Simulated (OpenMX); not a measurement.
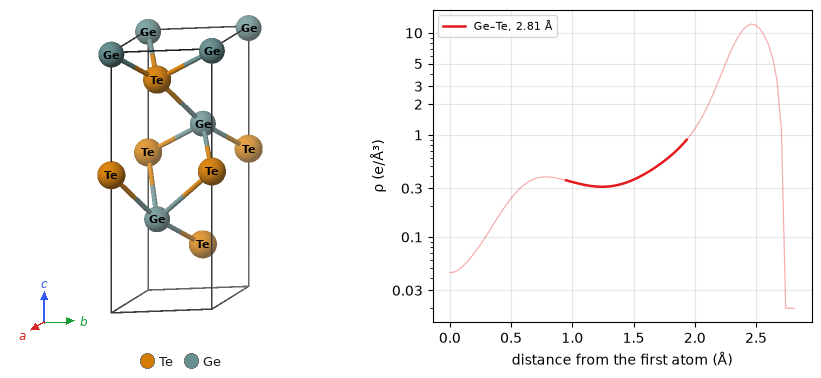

Figure 1: GeTe. Valence pseudo-density along straight lines between neighbouring atoms. Thin, pale parts lie inside the atomic spheres. The structure is drawn too.

Space group R3m; a structure from a database of computed crystals, not necessarily the ambient phase; not relaxed (largest force 0.3 eV/Å); computed pressure about 2 GPa in this cell.

All numbers below come from OpenMX Kohn-Sham DFT of a periodic cell, PBE, OpenMX 2013 PBE set (OpenMX).

In a pseudopotential calculation such maps are meaningful between the atoms, not at the nuclei.

**What can be read from the curves?**

Ge–Te (2.81 Å): ρ at the midpoint is about 0.33 e/Å³.

Cost: the PBE single point behind this (2 atoms in its input) needed 1.8 min of wall time on one thread of Arm Neoverse V1. Launch command: `openmx GeTe.dat -nt 1 > GeTe.std`. The host was shared with other jobs, which can slow a run.
